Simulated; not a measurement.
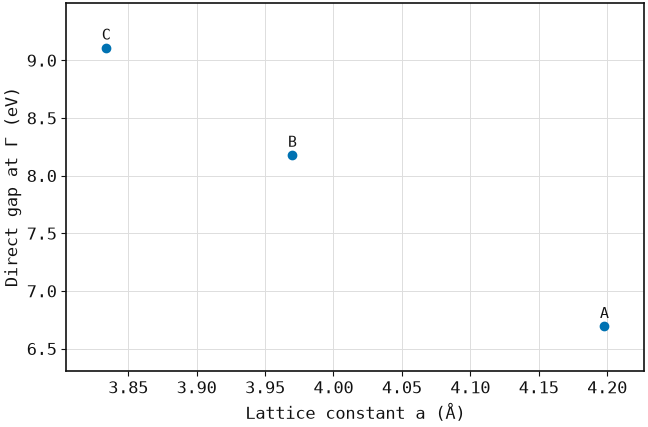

Direct gap at Γ, for three CsCl-type crystals against the lattice constant, each in its database cell. All by LAPW with LDA, without spin-orbit coupling, no moments; potentials: all-electron LAPW.

Which letter is which compound? They are TlI, TlBr and TlCl.

A is TlI; B is TlBr; C is TlCl.

How does the value at Γ change from Cl to I?

TlCl 9.11, TlBr 8.18 and TlI 6.69 eV: it falls at each step to the heavier element.

| compound | a (Å) | k mesh | Γ (eV) | smallest gap found (eV) |
| --- | --- | --- | --- | --- |
| TlCl | 3.834 | 8×8×8 | 9.11 | 1.86 |
| TlBr | 3.970 | 8×8×8 | 8.18 | 1.65 |
| TlI | 4.198 | 6×6×6 | 6.69 | 1.47 |

Spin-orbit coupling is left out, which matters for Tl, I and Br. In TlCl, TlBr and TlI the smallest gap is indirect or lies off these points.

Cost: 3 timed runs behind this (inputs of 2 atoms) needed 8 to 29 s of wall time each, on one thread of Arm Neoverse V2 (where recorded). Some hosts were shared, so the times are rough. The program was a development build.
